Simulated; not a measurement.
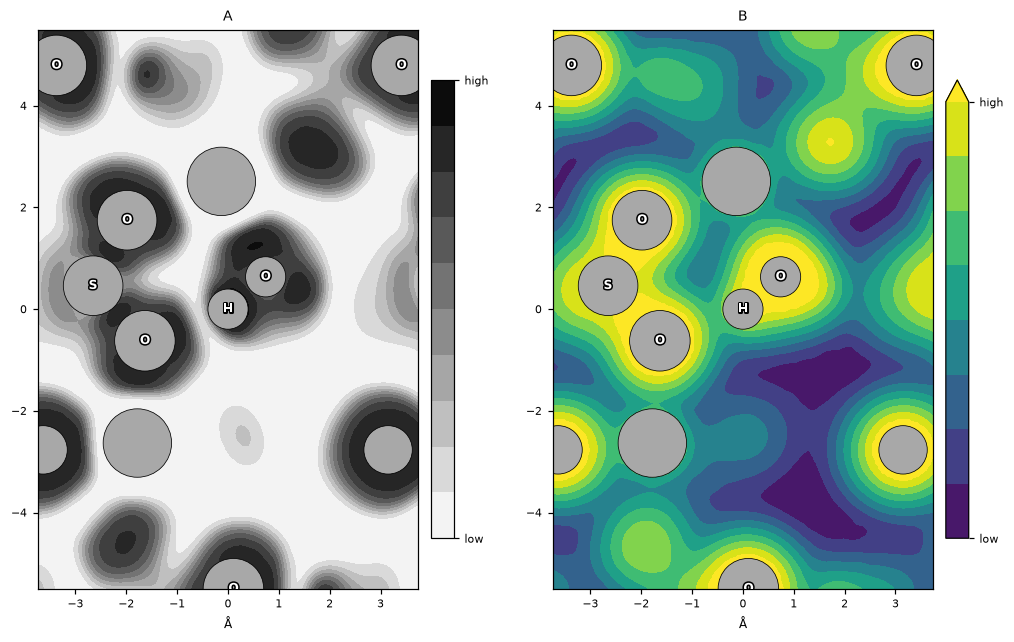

MgH2SO5: 2 fields on the (011) plane of the conventional cell, with unlabelled colour scales. Grey discs cover the atomic cores.

Space group C2/c.

Level of theory: DFT r2SCAN, scalar-relativistic, plane waves, PAW.

The panels show electron localisation function and valence pseudo-density in some order. Assign them.

Panel A: electron localisation function. Panel B: valence pseudo-density. From the grid: O–H (0.99 Å): the density is about 3.8 e/Å³ at the midpoint; the ELF climbs to about 1 towards the hydrogen, as it does in any bond to H; an ordinary covalent bond to hydrogen. S–O (1.47 Å): the density is about 2.3 e/Å³ at the midpoint; the ELF peaks at about 0.85 between the atoms, as expected for a polar covalent bond.

The r2SCAN cell relaxation behind this (18 atoms in its input) needed 40 s on 8 threads of Arm Neoverse V2, with a peak memory of 1.6 GiB. The host was shared with other jobs. The program was a development build.
